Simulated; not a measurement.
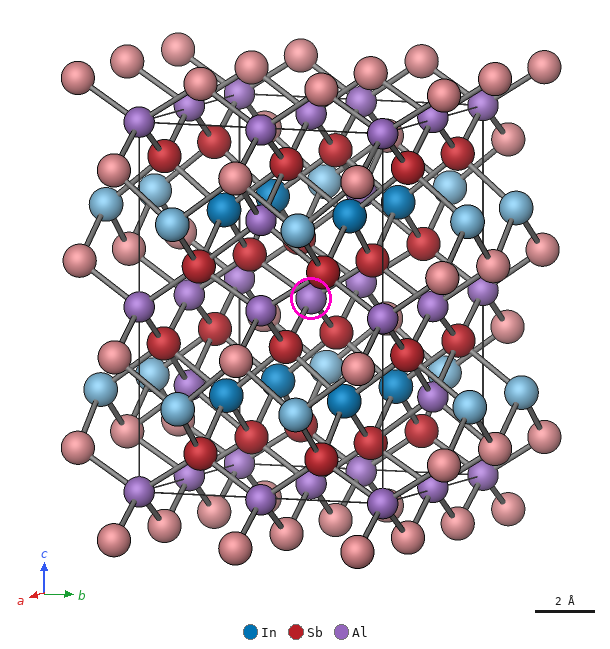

Shown here is a ball-and-stick view of the crystal, taken slightly off an axis. The edges of the drawn cell (a repeat of the simulation cell) are marked. Periodic images bonded to atoms of the box are shown as well, in fainter colours.

The composition is Al5In4Sb8.

> Describe the coordination of In.

Four Sb in a tetrahedral arrangement at about 2.8 to 2.9 Å.

> Describe the circled atom and its bonds.

It is an aluminium atom, bonded to four Sb in a distorted tetrahedral arrangement at about 2.7 Å.

> Is the bonded network molecular, chain-like, layered or three-dimensional?

The bonds build a three-dimensional framework.

Starting structure: a structure listed in the Materials Project, repeated into a supercell with a point defect put in. Later steps of the study changed the cell or its atoms. The atoms were relaxed in a fixed cell with the program, DFT PBEsol, scalar-relativistic, plane waves, PAW.

Time and hardware: a run of the PBEsol relaxation behind this (17 atoms in its input) took 8.2 min of wall time on 4 threads of Arm Neoverse V1, with a peak memory of 2.2 GiB. The host was shared with other jobs. The program was a development build.
